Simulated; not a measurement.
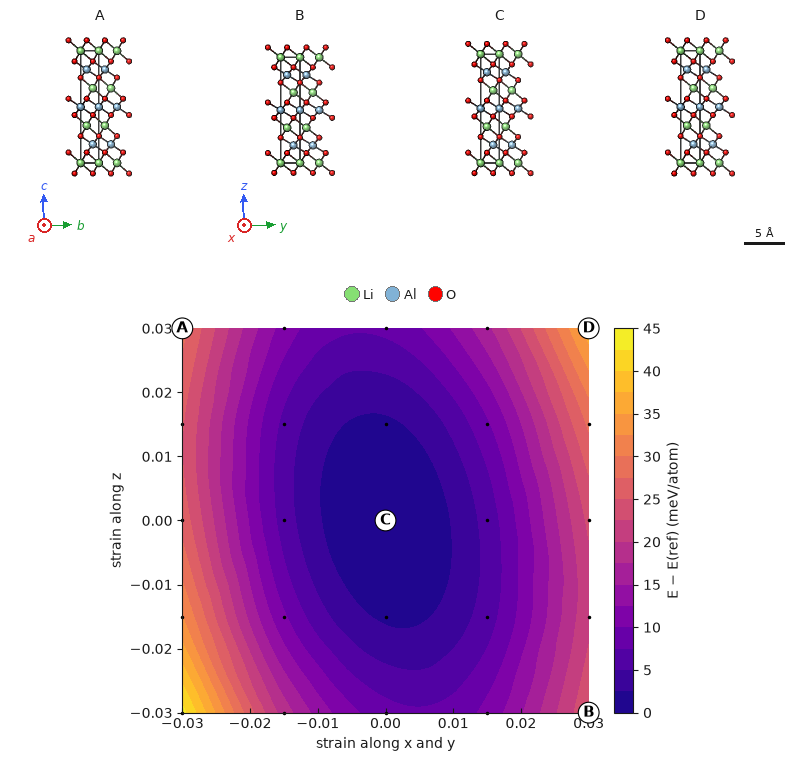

A crystal of LiAlO2 (R-3m): the cell is strained equally along x and y and separately along z, with the atoms kept at their fractional coordinates. x, y and z are the Cartesian axes of the input. The map is interpolated between the computed points (dots). The lettered frames are marked on it. Style: ball-and-stick. Shown: the conventional cell (3 times the calculation's cell), repeated 2 × 2 × 1 with one cell outlined, along the a axis. Lengths and directions refer to the drawn axes.

Level of theory: DFT LDA, scalar-relativistic, plane waves, PAW. Settings: plane-wave cutoff 420 eV; k-point mesh 9 × 9 × 9; occupations gaussian; smearing width 0.05 eV; no spin polarisation. Energies (free energies at the smearing named) are counted from the relaxed crystal.

**What does the map show?**

In pairs of (strain along x and y; strain along z): the lowest computed point lies at (0.000, 0.000) (0.0 meV/atom), the highest at (−0.030, −0.030) (43.4 meV/atom). The valley is tilted: raising the in-plane strain is made harder by raising the strain along z (cross term 0.23 of the geometric mean of the two curvatures). Over the ranges scanned the energy rises more along the first axis, the in-plane strain. The pressure runs from −15.1 GPa at (0.030, 0.030) to 22.2 GPa at (−0.030, −0.030). The frames lie at A (−0.030, 0.030): 28.3 meV/atom, B (0.030, −0.030): 24.6 meV/atom, C (0.000, 0.000): 0.0 meV/atom, D (0.030, 0.030): 36.4 meV/atom.

Cost: 25 of the runs behind this (LDA single point; inputs of 4 atoms) took 2 to 2.8 s of wall time each (median 2.1 s), on one thread (processor not recorded). The program was a development build.
